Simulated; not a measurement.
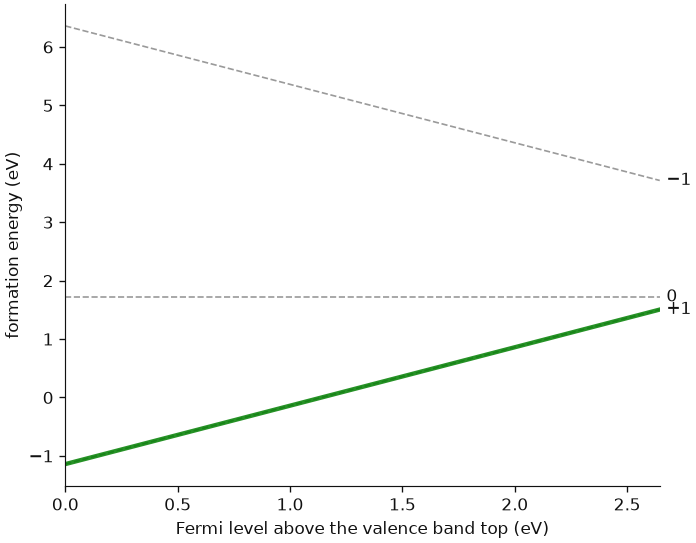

How it was computed, with an electronic-structure code: charge states of a point defect in a periodic supercell, each relaxed, energies over the elements' standard states with the Fermi level at the host's valence band top, point-charge and potential alignment terms added, no band filling term, levels over that top; plane waves with PAW datasets; energies extrapolated to zero smearing. Level: PBE, allowed.

```json
{"setting": "host atoms in supercell", "value": "32"}
{"setting": "wave cutoff", "value": "420 eV"}
{"setting": "k mesh", "value": "2×2×2"}
{"setting": "occupations", "value": "Gaussian"}
{"setting": "smearing width", "value": "0.01 eV"}
{"setting": "k shift", "value": "(0, 0, 0) (mesh steps)"}
{"setting": "start displacement", "value": "0 Å"}
{"setting": "defect kind", "value": "substitution"}
{"setting": "removed element", "value": "Al"}
{"setting": "added element", "value": "Si"}
{"setting": "defect place", "value": "(0.5, 0.5, 0.5) (fraction of the host cell vector)"}
{"setting": "host gap", "value": "2.645 eV"}
{"setting": "static dielectric xx yy zz", "value": "(9.62, 9.62, 9.67)"}
```

Structure:
```yaml
crystal:
  lattice:
    - [3.16830, 0.00000, 0.00000]
    - [0.00000, 3.16830, 0.00000]
    - [0.00000, 0.00000, 4.46310]
  atoms:
    - { symbol: Al, position: [0.50000, 0.50000, 0.50000] }
    - { symbol: Ga, position: [0.00000, 0.00000, 0.00000] }
    - { symbol: N, position: [0.50000, 0.00000, 0.73830] }
    - { symbol: N, position: [0.00000, 0.50000, 0.26170] }
```

Caption: Formation energy of each charge state against the Fermi level for substitution (removed Al, added Si) in AlGaN₂. The thick line follows the lowest charge state; the axis spans the host's computed gap.

Of the charges run, +1 is the lowest at every Fermi level in the gap, so no transition level between them lies inside it. Of the charges run, the lowest is +1 at the valence band top, +1 at mid-gap and +1 at the conduction band bottom, 2.65 eV higher. With the Fermi level at mid-gap the formation energy is 0.2 eV against the elements' standard states.

Caveats: bands overlap; charged cell in a neutralising background; coarse k mesh; narrow smearing for a metal; no spin polarisation, a magnetic state may lie lower; potential alignment in doubt; small supercell; starting moments lost; symmetry that the supercell leaves at the site kept.

Wall times with 32 atoms in the input: PBE single point, 4.9 s on 4 threads of Intel Xeon Platinum 8375C (Ice Lake); PBE relaxation (3 runs), 11 to 57 s each on 4 threads of Intel Xeon at 2.7 GHz. Launch command of the longest: `dft run input.yaml --threads 4 --pin off --max-ram 10240MiB --backend cpu --events-out ev --progress --plain --runs-dir out`. The times give a sense of scale, and aren't a controlled comparison. The machines were shared, and the program was a development build.
